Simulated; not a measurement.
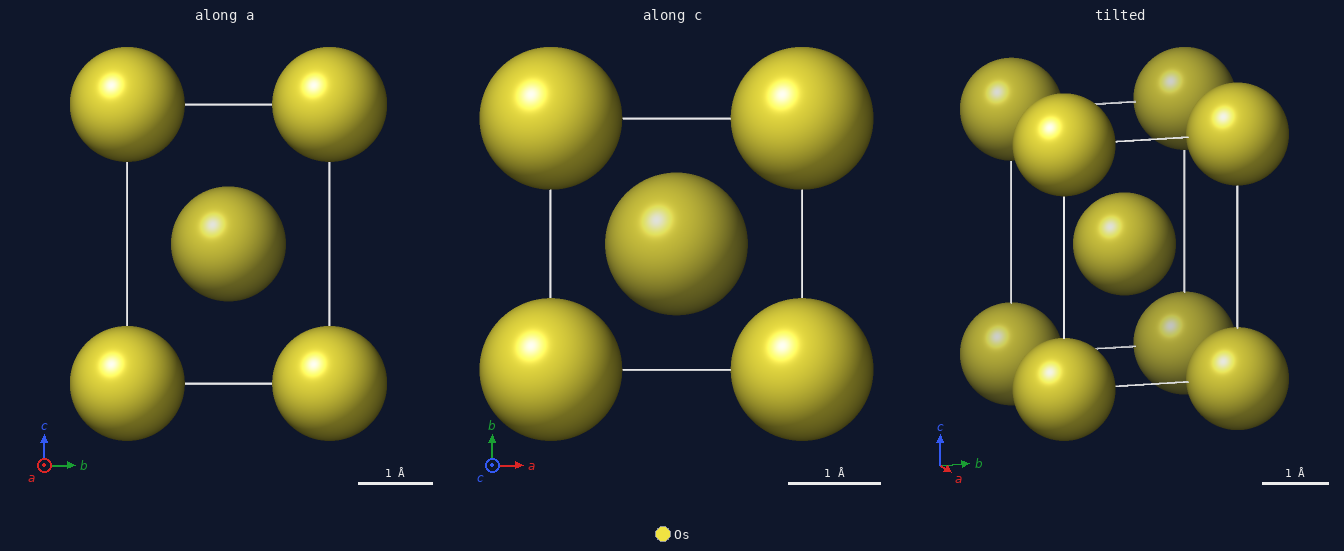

An orthographic spheres-only view of the structure, along the a axis, along the c axis and slightly off an axis. Thin lines show the conventional unit cell, with boundary atoms drawn in all their periodic places.

The cell measures a = 2.751 Å, b = 2.751 Å, c = 3.793 Å, α = 90.00°, β = 90.00°, γ = 90.00°.

Question: How many atoms make up the cell?

Answer: 2 (osmium), counting shared atoms by their share.

Question: Which of the Bravais lattices applies?

Answer: Body-centred tetragonal.

Question: Determine the space group.

Answer: I4/mmm (No. 139), with Os on 2a.

The cell started as a structure as deposited in the Crystallography Open Database. The cell was then strained or its atoms displaced on purpose. The program was used for an electronic-structure calculation on it.

At this level of theory the cell isn't at rest (stretched, at -8 GPa), so its distances can differ from those at equilibrium, the more so the softer the solid.

The r2SCAN single point behind this took 8.7 s on one thread (processor not recorded). Command: `dft run input.yaml --threads 1 --pin off --max-ram 1228MiB --backend cpu --events-out ev --progress --plain --runs-dir out`. The program was a development build.
